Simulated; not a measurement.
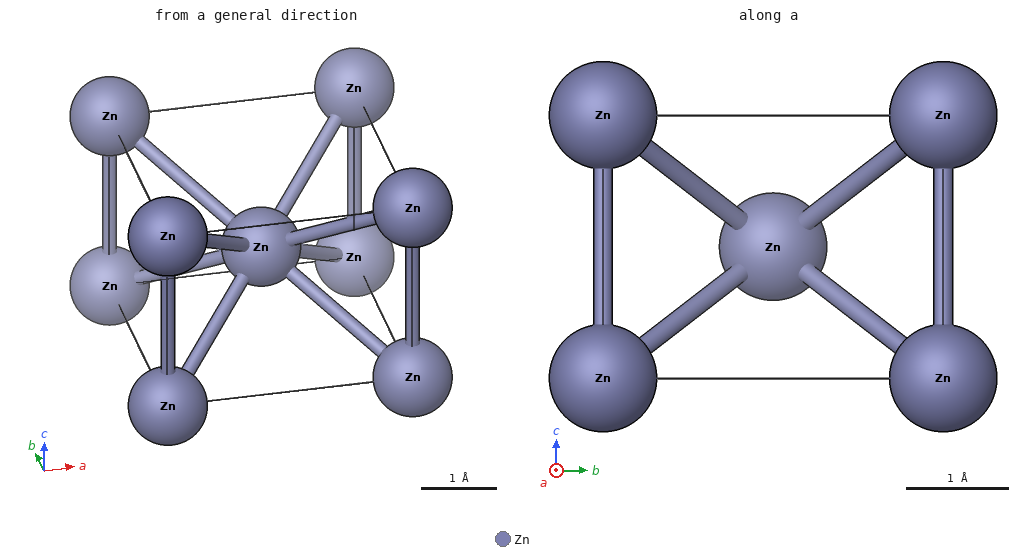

Drawn in the ball-and-stick manner and seen from a general direction and along the a axis. The frame is the conventional unit cell; atoms at its boundary are shown with their periodic copies.

### How many atoms are there in one cell?

2 (zinc), counting shared atoms by their share.

### Which Bravais lattice does it have?

Body-centred tetragonal.

### Identify the space group.

I4/mmm (No. 139), with Zn on 2a.

### What kind of network do the bonds form?

The bonds build a three-dimensional framework.

Origin of the cell: a structure listed in the Materials Project, with elements exchanged, so it need not be a known form of the compound. The geometry comes from a coarse first relaxation with DFT r2SCAN, scalar-relativistic, plane waves, PAW.

The r2SCAN cell relaxation behind this took 13 s of wall time on one thread of Intel Xeon 6975P-C (Granite Rapids), with a peak memory of 0.36 GiB. The host was shared, and the program was a development build.
